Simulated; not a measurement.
Single-point calculation, with input and output: ZrO2

The run: single-point calculation of ZrO2 (12 atoms in the cell). Method and program: DFT, PBE, plane waves, PAW.

The structure derives from an entry of the Crystallography Open Database. The run did not end well. Figures and captions count atoms from 1; the log counts them from 0 in places.

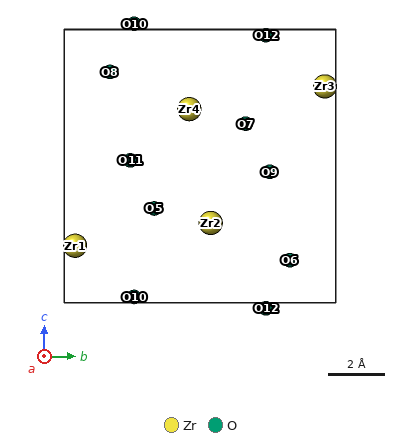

**Figure 1.** The input geometry (ball-and-stick view of the cell of the calculation, along the a axis; atoms are numbered from 1 in the order of the input).

## Input
```yaml
crystal:
  lattice:
    - [9.72490846, 0.0, 0.0]
    - [0.0, 9.84207147, 0.0]
    - [-1.61446017, 0.0, 9.91424786]
  atoms:
    - { symbol: Zr, position: [0.2754, 0.0395, 0.2083] }
    - { symbol: Zr, position: [0.7246, 0.5395, 0.2917] }
    - { symbol: Zr, position: [0.7246, 0.9605, 0.7917] }
    - { symbol: Zr, position: [0.2754, 0.4605, 0.7083] }
    - { symbol: O, position: [0.07, 0.3317, 0.3447] }
    - { symbol: O, position: [0.93, 0.8317, 0.1553] }
    - { symbol: O, position: [0.93, 0.6683, 0.6553] }
    - { symbol: O, position: [0.07, 0.1683, 0.8447] }
    - { symbol: O, position: [0.4496, 0.7569, 0.4792] }
    - { symbol: O, position: [0.5504, 0.2569, 0.0208] }
    - { symbol: O, position: [0.5504, 0.2431, 0.5208] }
    - { symbol: O, position: [0.4496, 0.7431, 0.9792] }
kpoints:
  mp_grid: { grid: [5, 5, 5] }
scf:
  occupations: { method: fermi_dirac, width: 0.02 }
  max_iter: 80
hamiltonian:
  xc: pbe
  pseudopotentials: { kind: paw, frozen_core: stored }
output:
  forces: true
  stress: true
  populations: true
  efg: { quadrupole_moments_barn: { Zr: -0.176, O: -0.02558 } }
```

Machine: 1 thread of Intel Xeon (Sapphire Rapids), 64 GiB of memory available, shared host.

Command:
```bash
dft run input.yaml --threads 1 --pin off --max-ram 3072MiB --backend cpu --events-out ev --progress --plain --runs-dir out
```

## What the program printed
```
band count auto-derived: 64, from the close of a first SCF at 60 (N_el = 96.0; filled up to band 48; 60 by the electrons, moments and atoms)
Zr: output.efg is read without spin–orbit coupling, which moves field gradients at and beside such atoms by some per cent and up to a factor of two; PAW files take it under magnetization.noncollinear and magnetization.spin_orbit
Engine: dft, x86_64-unknown-linux-gnu
Pseudopotentials: kind: paw
Pseudopotential: Zr, paw, valence charge 12, recommended cutoff 420 eV (normal), Zr.paw
Pseudopotential: O, paw, valence charge 6, recommended cutoff 420 eV (normal), O.paw
Functional definition: PBE
  parameter kappa = 0.804
  parameter beta = 0.06672455060314922
  exchange = pbe_x(kappa = kappa, mu = beta*pi^2/3)
  correlation = pbe_c(beta = beta)
Crystal: 12 atoms, lattice volume = 948.925 Å³
Basis set: ecut = 420 eV, 18509 PW (Γ), exchange–correlation on 144×144×144 points (8 copies of the dense FFT grid, shifted against one another)
Bands: 60, of which v1, the nominal top of the filled ones, is band 48 counted from 1 (47 counted from 0)
Symmetry: 4 space group operations
Space group: P21/c (ITA 14), of the structure as read, at distance tolerance 9.8e-5 Å
k-points: 39 of 125
Non-local potential: Zr, projectors of the file, l = 0: 3, l = 1: 2, l = 2: 2, l = 3: 2
Non-local potential: O, projectors of the file, l = 0: 2, l = 1: 2, l = 2: 1
PAW form: soft (Blöchl's): semilocal exchange-correlation on the pseudo side does not see the compensation charge
PAW one-centre angular grid: Zr, 590 points (default); XC on 64 Gauss nodes
PAW one-centre angular grid: O, 110 points (default); XC on 64 Gauss nodes
Initial density: superposition of atomic densities (neutral atoms: chi_scale 0, normalization atom), corrected by the library's trained network
Initial wavefunctions: pseudopotential atomic-orbital guess
Functional: x = pbe(κ = 0.804, μ = 0.2195149727645171), c = pbe(β = 0.06672455060314922)
SCF iter   1: F=—  HF=-21212.751807 eV  |F-HF|=—  |Δ(HF+E_count)|=         —  Δρ=5.04e-2  dr2=6.28e1  ethr=1.77e-3  ⟨swp⟩=4.1  Hψ=7508  notcnv=0
preconditioner: auto → Resta (q_TF=auto, 1.862 Å⁻¹)  ε∞=102.6  [insulator: Δε(μ)=0.483 eV  Ē_g=0.829 eV  σ=0.020 eV  W_gap=1.00  n_scr=98 (ndim 8)  ℏωp=8.4 eV  f_vac=0.449  D(μ)=0.00/eV (n_scr^D=0)  ε∞_Penn≈102.6  vacuum switching on, ρ_ref=5.0e-5 e/Å³]
SCF iter   2: F=—  HF=-21315.876709 eV  |F-HF|=—  |Δ(HF+E_count)|=    1.03e2  Δρ=2.98e-1  dr2=2.12e3  ethr=1.77e-3  ⟨swp⟩=10.1  Hψ=12654  notcnv=0  defer=7  recentre
SCF iter   3: F=—  HF=-21211.035782 eV  |F-HF|=—  |Δ(HF+E_count)|=    1.05e2  Δρ=2.28e-2  dr2=8.24e0  ethr=1.77e-3  ⟨swp⟩=10.1  Hψ=15255  notcnv=0  defer=20
SCF iter   4: F=—  HF=-21210.971861 eV  |F-HF|=—  |Δ(HF+E_count)|=   6.39e-2  Δρ=1.59e-2  dr2=5.43e0  ethr=1.77e-3  ⟨swp⟩=2.8  Hψ=3946  notcnv=0  defer=1
SCF iter   5: F=—  HF=-21211.054169 eV  |F-HF|=—  |Δ(HF+E_count)|=   8.23e-2  Δρ=2.37e-2  dr2=1.36e1  ethr=1.77e-3  ⟨swp⟩=2.1  Hψ=3295  notcnv=0  recentre
SCF iter   6: F=—  HF=-21211.053781 eV  |F-HF|=—  |Δ(HF+E_count)|=   3.88e-4  Δρ=3.99e-2  dr2=3.26e1  ethr=1.77e-3  ⟨swp⟩=2.1  Hψ=3800  notcnv=0
SCF iter   7: F=—  HF=-21211.005288 eV  |F-HF|=—  |Δ(HF+E_count)|=   4.85e-2  Δρ=2.16e-2  dr2=1.03e1  ethr=1.77e-3  ⟨swp⟩=2.0  Hψ=3180  notcnv=0
SCF iter   8: F=—  HF=-21211.019018 eV  |F-HF|=—  |Δ(HF+E_count)|=   1.37e-2  Δρ=2.26e-2  dr2=1.10e1  ethr=1.77e-3  ⟨swp⟩=1.0  Hψ=2340  notcnv=0
SCF iter   9: F=—  HF=-21212.241732 eV  |F-HF|=—  |Δ(HF+E_count)|=    1.22e0  Δρ=5.03e-2  dr2=5.42e1  ethr=1.77e-3  ⟨swp⟩=3.2  Hψ=4043  notcnv=0  recentre
SCF iter  10: F=—  HF=-21210.967639 eV  |F-HF|=—  |Δ(HF+E_count)|=    1.27e0  Δρ=1.92e-2  dr2=5.70e0  ethr=1.77e-3  ⟨swp⟩=3.4  Hψ=4564  notcnv=0
```

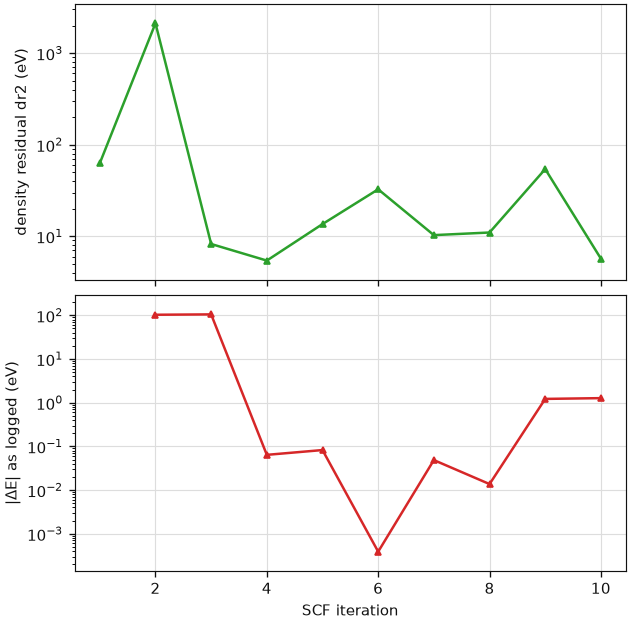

**Figure 2.** Convergence of the self-consistent field: density residual dr2 and size of the energy change against the SCF iteration. The run ended after 10 iterations.

## Outcome

```csv
quantity,value
outcome,stopped at the time limit
space group (tolerance 0.01 Å),P2₁/c (14)
wall time,1.8 min
peak memory,1.8 GiB
```

## Diagnosis

The input was spoiled on purpose: a lattice typed in bohr (`crystal.lattice`). Numbers in bohr are read as ångström, so the cell is 1.89 times too large and the atoms hardly bond. The run was cut off by its time limit, so the output is incomplete. Warnings of the run: the field gradients leave out spin–orbit coupling.
